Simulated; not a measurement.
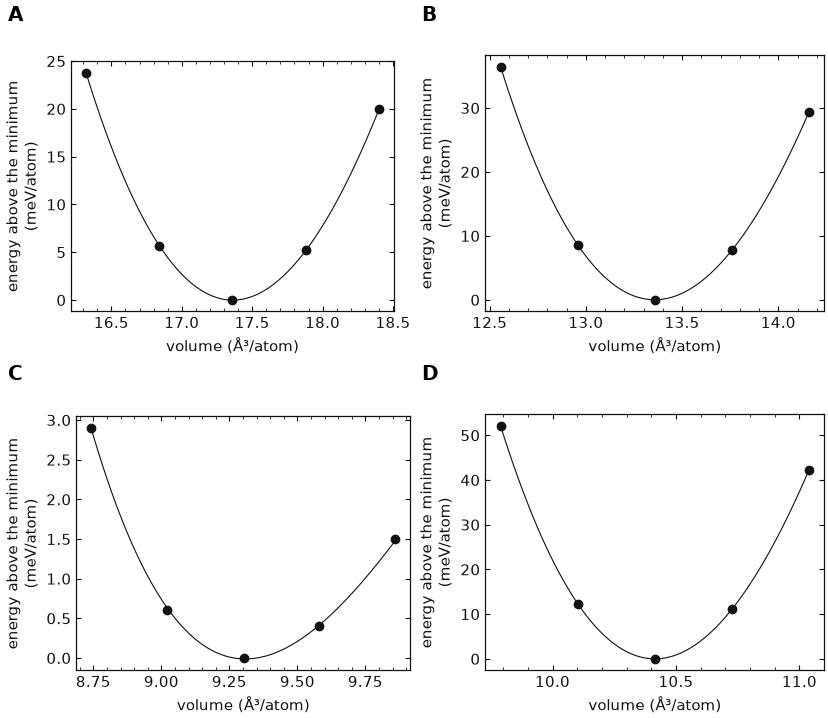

Each panel shows the energy above the minimum against volume for one of these solids: C, Fmmm (No. 69); Si₂Mo, I4/mmm (No. 139); Ti, Fm-3m (No. 225); WC, P-6m2 (No. 187).

Method: third-order Birch-Murnaghan fit to density functional energies at scaled volumes of the given relaxed cell, shape and atoms relaxed at each volume; energies count from the fitted minimum; plane waves with PAW datasets, Γ-centred k mesh. Level: r2SCAN, no spin polarisation.

Which panel belongs to which solid?

A is Ti (energy above the minimum from 0.0 meV/atom to 23.8 meV/atom, V0 17.36 Å³/atom, B0 112 GPa); B is Si₂Mo (energy above the minimum from 0.0 meV/atom to 36.4 meV/atom, V0 13.36 Å³/atom, B0 217 GPa); C is C (energy above the minimum from 0.0 meV/atom to 2.9 meV/atom, V0 9.308 Å³/atom, B0 20 GPa); D is WC (energy above the minimum from 0.0 meV/atom to 52.1 meV/atom, V0 10.41 Å³/atom, B0 400 GPa).

For C, limits of the calculation: a crossing between the sampled k points may be missed; pressure derivative unusual.

Time and hardware: 20 of the runs behind this needed 5.1 s to 2.5 min of wall time each (median 42 s), on one thread of various Intel Xeon processors. The hosts were shared, so the times are rough. The program was a development build.
